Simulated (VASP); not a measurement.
**Efg calculation, with input and output: SiB$_{6}$ (part 1 of 2)**

The run: efg calculation of SiB$_{6}$ (7 atoms in the cell). Method and program: Kohn-Sham DFT of a periodic cell, vdW-DF, VASP PAW PBE potentials, recommended, no spin polarisation (VASP 6.6.1).

The structure derives from an entry of the Crystallography Open Database. Some settings of this run were made unusual or wrong on purpose.

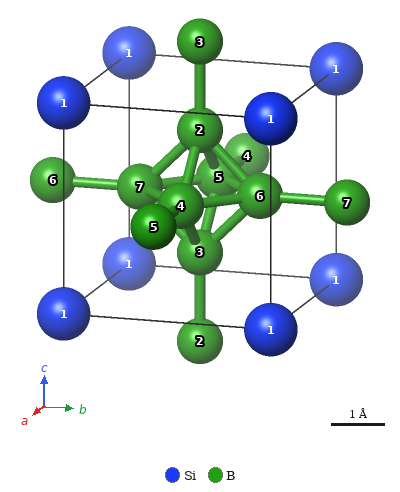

**Figure 1.** The structure as given in the input (ball-and-stick view of the cell of the calculation, seen slightly off an axis; bonded neighbours outside the cell are drawn too; atoms are numbered from 1 in the order of the input).

## INCAR
```
AGGAC = 0.0
ALGO = Normal
EDIFF = 1E-8
ENCUT = 45
GGA = RE
ISIF = 2
ISMEAR = -1
LASPH = T
LCHARG = F
LEFG = T
LREAL = F
LUSE_VDW = T
LWAVE = F
NELM = 88
PREC = Accurate
SIGMA = 0.1
```

## KPOINTS
```
k-points
0
Gamma
  7 7 7
```

## POSCAR
```
Si B 
 1.0000000000000000
     4.1299999999999999    0.0000000000000000    0.0000000000000000
     0.0000000000000000    4.1299999999999999    0.0000000000000000
     0.0000000000000000    0.0000000000000000    4.1299999999999999
 Si  B  
   1   6
Cartesian
  0.0000000000000000  0.0000000000000000  0.0000000000000000
  2.0649999999999999  2.0649999999999999  3.2627000000000002
  2.0649999999999999  2.0649999999999999  0.8672999999999998
  3.2627000000000002  2.0649999999999999  2.0649999999999999
  0.8672999999999998  2.0649999999999999  2.0649999999999999
  2.0649999999999999  3.2627000000000002  2.0649999999999999
  2.0649999999999999  0.8672999999999998  2.0649999999999999
```

Machine: 1 thread of Intel Xeon (Sapphire Rapids), 64 GiB of memory available, shared host.

Launch command:
```bash
ase convert -i cif -o vasp SiB6.cif POSCAR
cat potpaw_PBE.64/Si/POTCAR potpaw_PBE.64/B/POTCAR > POTCAR
mpirun -np 1 vasp_std > vasp.out
```

## OSZICAR
```
N       E                     dE             d eps       ncg     rms          rms(c)
DAV:   1    -0.158957460787E+02   -0.15896E+02   -0.19354E+03   760   0.178E+02
DAV:   2    -0.261262249512E+02   -0.10230E+02   -0.10150E+02   768   0.459E+01
DAV:   3    -0.261710211983E+02   -0.44796E-01   -0.44794E-01   642   0.275E+00
DAV:   4    -0.261710807056E+02   -0.59507E-04   -0.59507E-04   782   0.922E-02
DAV:   5    -0.261710807930E+02   -0.87424E-07   -0.87348E-07   621   0.313E-03    0.217E+01
DAV:   6    -0.253048817859E+02    0.86620E+00   -0.13070E+00   642   0.623E+00    0.125E+01
DAV:   7    -0.251854929067E+02    0.11939E+00   -0.13649E+00   635   0.593E+00    0.222E+00
DAV:   8    -0.251861962399E+02   -0.70333E-03   -0.37241E-01   607   0.316E+00    0.928E-01
DAV:   9    -0.251652630989E+02    0.20933E-01   -0.96851E-02   621   0.165E+00    0.293E-01
DAV:  10    -0.251651117759E+02    0.15132E-03   -0.28785E-03   614   0.266E-01    0.245E-02
DAV:  11    -0.251651225724E+02   -0.10797E-04   -0.64008E-05   747   0.349E-02    0.911E-03
DAV:  12    -0.251651215147E+02    0.10577E-05   -0.17442E-06   642   0.666E-03    0.191E-03
DAV:  13    -0.251651213902E+02    0.12446E-06   -0.30673E-07   621   0.278E-03    0.396E-04
DAV:  14    -0.251651213955E+02   -0.53087E-08   -0.49034E-09   468   0.340E-04
   1 F= -.25165121E+02 E0= -.25154207E+02  d E =-.218279E-01
```

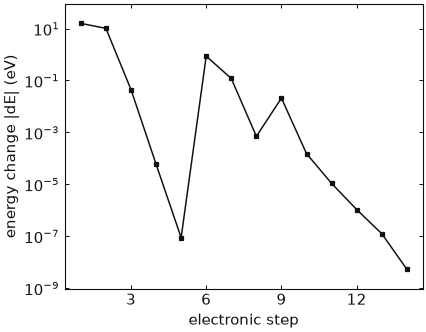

**Figure 2.** Convergence of the self-consistent field: energy change |dE| against the electronic step. It takes 14 electronic steps. The density is held fixed in the first few steps, and dE rises again when its update begins.

## Parts of OUTCAR
```
EDIFF = 1E-8
   ENCUT = 45
   GGA = RE
   ISIF = 2
   ISMEAR = -1
   LASPH = T
   LREAL = F
   NELM = 88
   PREC = Accurate

 ion  position               nearest neighbor table
   1  0.000  0.000  0.000-
   2  0.500  0.500  0.790-   4 1.69   5 1.69   6 1.69   7 1.69   3 1.73
   3  0.500  0.500  0.210-   4 1.69   5 1.69   6 1.69   7 1.69   2 1.73
   4  0.790  0.500  0.500-   2 1.69   3 1.69   6 1.69   7 1.69   5 1.73
   5  0.210  0.500  0.500-   2 1.69   3 1.69   6 1.69   7 1.69   4 1.73
   6  0.500  0.790  0.500-   2 1.69   3 1.69   4 1.69   5 1.69   7 1.73
   7  0.500  0.210  0.500-   2 1.69   3 1.69   4 1.69   5 1.69   6 1.73

  LATTYP: Found a simple cubic cell.
 ALAT       =     4.1300000000

  Lattice vectors:

 A1 = (   4.1300000000,   0.0000000000,   0.0000000000)
 A2 = (   0.0000000000,   4.1300000000,   0.0000000000)
 A3 = (   0.0000000000,   0.0000000000,   4.1300000000)

Analysis of symmetry for initial positions (statically):
=====================================================================
 Subroutine PRICEL returns:
 Original cell was already a primitive cell.

 Routine SETGRP: Setting up the symmetry group for a
 simple cubic supercell.

 Subroutine GETGRP returns: Found 48 space group operations
 (whereof 48 operations were pure point group operations)
 out of a pool of 48 trial point group operations.

The static configuration has the point symmetry O_h .

Analysis of symmetry for dynamics (positions and initial velocities):
=====================================================================
 Subroutine PRICEL returns:
 Original cell was already a primitive cell.

 Routine SETGRP: Setting up the symmetry group for a
 simple cubic supercell.

 Subroutine GETGRP returns: Found 48 space group operations
 (whereof 48 operations were pure point group operations)
 out of a pool of 48 trial point group operations.

The dynamic configuration has the point symmetry O_h .

 Subroutine INISYM returns: Found 48 space group operations
 (whereof 48 operations are pure point group operations),
 and found     1 'primitive' translations

----------------------------------------------------------------------------------------

                                     Primitive cell

  volume of cell :      70.4450

  direct lattice vectors                    reciprocal lattice vectors
     4.130000000  0.000000000  0.000000000     0.242130751  0.000000000  0.000000000
     0.000000000  4.130000000  0.000000000     0.000000000  0.242130751  0.000000000
     0.000000000  0.000000000  4.130000000     0.000000000  0.000000000  0.242130751

  length of vectors
     4.130000000  4.130000000  4.130000000     0.242130751  0.242130751  0.242130751

  position of ions in fractional coordinates (direct lattice)
     0.000000000  0.000000000  0.000000000
     0.500000000  0.500000000  0.790000000
     0.500000000  0.500000000  0.210000000
     0.790000000  0.500000000  0.500000000
     0.210000000  0.500000000  0.500000000
     0.500000000  0.790000000  0.500000000
     0.500000000  0.210000000  0.500000000

  ion indices of the primitive-cell ions
   primitive index   ion index
                 1           1
                 2           2
                 3           3
                 4           4
                 5           5
                 6           6
                 7           7

----------------------------------------------------------------------------------------

 KPOINTS: k-points

Automatic generation of k-mesh.
 Grid dimensions read from file:
 generate k-points for:    7    7    7

 Generating k-lattice:

  Cartesian coordinates                     Fractional coordinates (reciprocal lattice)
     0.034590107  0.000000000  0.000000000     0.142857143  0.000000000  0.000000000
     0.000000000  0.034590107  0.000000000     0.000000000  0.142857143  0.000000000
     0.000000000  0.000000000  0.034590107     0.000000000  0.000000000  0.142857143

  Length of vectors
     0.034590107  0.034590107  0.034590107

  Shift w.r.t. Gamma in fractional coordinates (k-lattice)
     0.000000000  0.000000000  0.000000000

 Subroutine IBZKPT returns following result:
 ===========================================

 Found     20 irreducible k-points:

 Following reciprocal coordinates:
            Coordinates               Weight
  0.000000  0.000000  0.000000      1.000000
  0.142857  0.000000  0.000000      6.000000
  0.285714  0.000000  0.000000      6.000000
  0.428571  0.000000  0.000000      6.000000
  0.142857  0.142857  0.000000     12.000000
  0.285714  0.142857  0.000000     24.000000
  0.428571  0.142857  0.000000     24.000000
  0.285714  0.285714  0.000000     12.000000
  0.428571  0.285714  0.000000     24.000000
  0.428571  0.428571  0.000000     12.000000
  0.142857  0.142857  0.142857      8.000000
  0.285714  0.142857  0.142857     24.000000
  0.428571  0.142857  0.142857     24.000000
  0.285714  0.285714  0.142857     24.000000
  0.428571  0.285714  0.142857     48.000000
  0.428571  0.428571  0.142857     24.000000
  0.285714  0.285714  0.285714      8.000000
  0.428571  0.285714  0.285714     24.000000
  0.428571  0.428571  0.285714     24.000000
  0.428571  0.428571  0.428571      8.000000
   k-points           NKPTS =     20   k-points in BZ     NKDIM =     20   number of bands    NBANDS=     15
   number of dos      NEDOS =    301   number of ions     NIONS =      7
   total plane-waves  NPLWV =   1000
   dimension x,y,z NGX =    10 NGY =   10 NGZ =   10
   dimension x,y,z NGXF=    20 NGYF=   20 NGZF=   20
   ions per type =               1   6
   NGX,Y,Z   is equivalent  to a cutoff of   4.03,  4.03,  4.03 a.u.
   NGXF,Y,Z  is equivalent  to a cutoff of   8.05,  8.05,  8.05 a.u.
 SYSTEM =  unknown system
   PREC   = accura    normal or accurate (medium, high low for compatibility)
   ISTART =      0    job   : 0-new  1-cont  2-samecut
   ICHARG =      2    charge: 1-file 2-atom 10-const
   ISPIN  =      1    spin polarized calculation?
   LNONCOLLINEAR =      F non collinear calculations
   LSORBIT =      F    spin-orbit coupling
   LASPH  =      T    aspherical Exc in radial PAW
   ENCUT  =   45.0 eV   3.31 Ry    1.82 a.u.   2.26  2.26  2.26*2*pi/ulx,y,z
   NELM   =     88;   NELMIN=  2; NELMDL= -5     # of ELM steps
   EDIFF  = 0.1E-07   stopping-criterion for ELM
   LREAL  =      F    real-space projection
   EDIFFG = 0.1E-06   stopping-criterion for IOM
   NSW    =      0    number of steps for IOM
   IBRION =     -1    ionic relax: 0-MD 1-quasi-New 2-CG
   NFREE  =      0    steps in history (QN), initial steepest desc. (CG)
   ISIF   =      2    stress and relaxation
   ISYM   =      2    0-nonsym 1-usesym 2-fastsym
   POTIM  = 0.5000    time-step for ionic-motion
   TEBEG  =    0.0;   TEEND  =   0.0 temperature during run
   PSTRESS=    0.0 pullay stress
   NELECT =      22.0000    total number of electrons
   NUPDOWN=      -1.0000    fix difference up-down
   EMIN   =  10.00;   EMAX   =-10.00  energy-range for DOS
   EFERMI =   0.00;   METHOD = LEGACY
   ISMEAR =    -1;   SIGMA  =   0.10  broadening in eV -4-tet -1-fermi 0-gaus
   EFERMI_NEDOS =   21; number of points for ismear=-14 and -15
   IALGO  =     38    algorithm
   IMIX   =      4    mixing-type and parameters
     AMIX     =   0.40;   BMIX     =  1.00
     AMIX_MAG =   1.60;   BMIX_MAG =  1.00
  volume/ion in A,a.u.               =      10.06        67.91
  Fermi-wavevector in a.u.,A,eV,Ry     =   1.110706  2.098929 16.785061  1.233667
  Thomas-Fermi vector in A             =   2.247260
   LORBIT       =      0    0 simple, 1 ext, 2 COOP (PROOUT), +10 PAW based schemes
   GGA     = RE    functional components
   LHFCALC =     F    Hartree Fock is set to
   AEXX    =    0.0000 exact exchange contribution
   IVDW_NL    =     1    kernel type
   BPARAM     = 6.3000
   IVDW    =     0    specifies the selected vdW correction
   LEPSILON=     F    determine dielectric tensor
   LRPA    =     F    only Hartree local field effects (RPA)
 non-spin polarized calculation
  energy-cutoff  :       45.00
  volume of cell :       70.44
 maximum number of plane-waves:        57
 NGX is ok and might be reduce to    10
   NGX =  5   NGY =  5   NGZ =  5

 number of electron      22.0001758 magnetization
```

The VASP run behind this (7 atoms in its input) took 3.3 s on one MPI rank of Intel Xeon Platinum 8488C (Sapphire Rapids). The machine was shared with other jobs, which can slow a run.
